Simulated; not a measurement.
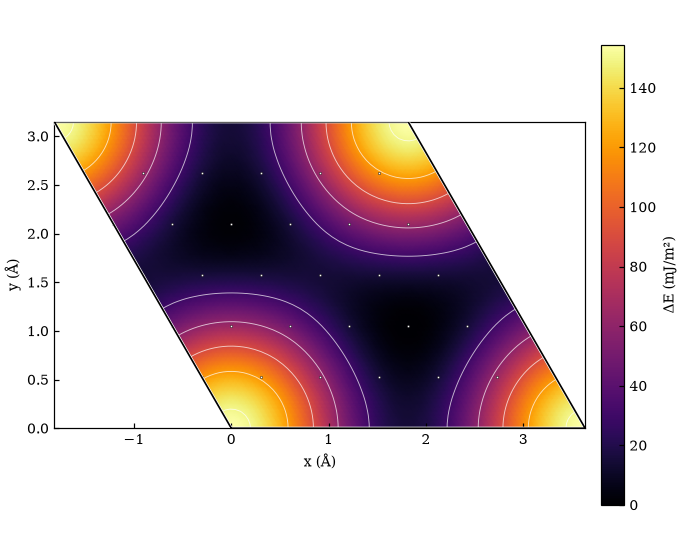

A bilayer of two ZrBrN sheets (12 atoms in the cell). The upper layer of a bilayer is slid over the lower one; relaxed at each slide: nothing; the origin of the map has Br7 above Br6; the distance between the facing planes is held at 3.23 Å. Places are given modulo a cell vector. The map is drawn in real space over the plane of the slide. The grid has 6 × 6 points; 10 points were computed and 26 follow by symmetry. All energies are given in mJ/m² relative to the lowest grid point. At a held distance the lowest stacking need not be the one that binds best once the distance relaxes. Theory: DFT PBE+D3(BJ), scalar-relativistic, plane waves, PAW. Settings: cutoff 420 eV, k-mesh 9×9×1, gaussian smearing 0.05 eV, no spin polarisation.

In the figure: a smooth colour map with a few white contour lines, dots at the grid points, the outline of one cell of the plane. Between grid points the surface is interpolated.

The lowest grid point is at (4/6, 2/6) of the cell vectors. There is a further well near (2/6, 4/6) of the cell vectors (1.1 mJ/m² above the lowest at that grid point). The highest grid point, (0/6, 0/6) of the cell vectors, lies 154 mJ/m² above the lowest. On the interpolated surface the easiest way out of the lowest well to the well at (2/6, 4/6) of the cell vectors passes a barrier of about 15 mJ/m². Facing atoms of the upper layer at the lowest point: Br above N of a deeper plane, the Zr behind them above Zr; at the highest: Br above Br, the Zr behind them above N.

The scan is repeated with relaxation at each point (the heights of all atoms); all else is set up alike. 

How does the landscape change?

Answer. The lowest place stays at (4/6, 2/6) of the cell vectors. The span from the lowest to the highest grid point shrinks from 154 to 70 mJ/m². The easiest pass out of the lowest well goes from about 15 to about 14 mJ/m² on the interpolated surfaces. Higher wells of the new map: (2/6, 4/6) of the cell vectors, 1.3 mJ/m² up (that grid point lay 1.1 mJ/m² up before). In the new map: facing atoms of the upper layer at the lowest point: Br above N of a deeper plane, the Zr behind them above Zr; at the highest: Br above Br, the Zr behind them above N. The relaxed distance between the facing planes is 3.20 Å at the lowest and 3.67 Å at the highest point.

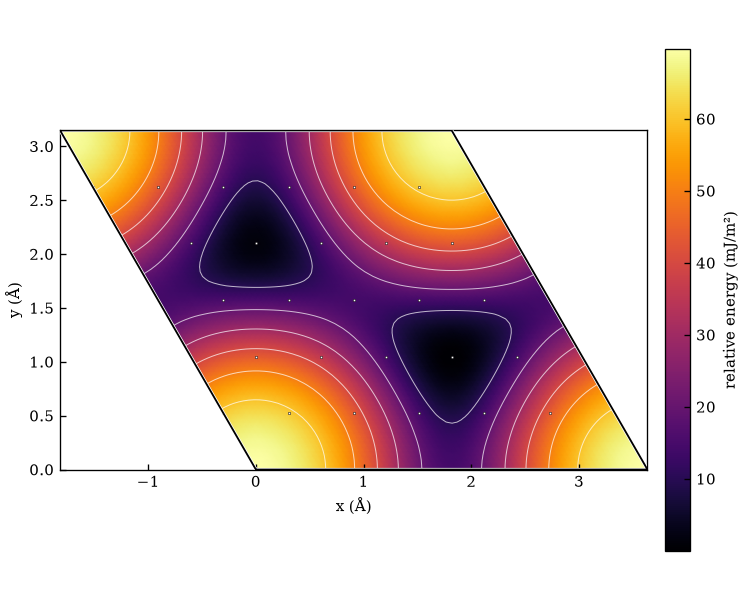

The map after the change, on a colour scale of its own. The picture shows a smooth colour map with a few white contour lines, dots at the grid points, the outline of one cell of the plane. Between grid points the surface is interpolated.

Timing: of two timed runs behind this (inputs of 12 atoms), the shorter took 22 min of wall time and the longer 2 h, on one thread of Arm Neoverse N1. Launch command: `dft run input.yaml --threads 1 --pin off --max-ram 3072MiB --backend cpu --events-out ev --progress --plain --runs-dir out`. The hosts were shared with other jobs. The program was a development build.
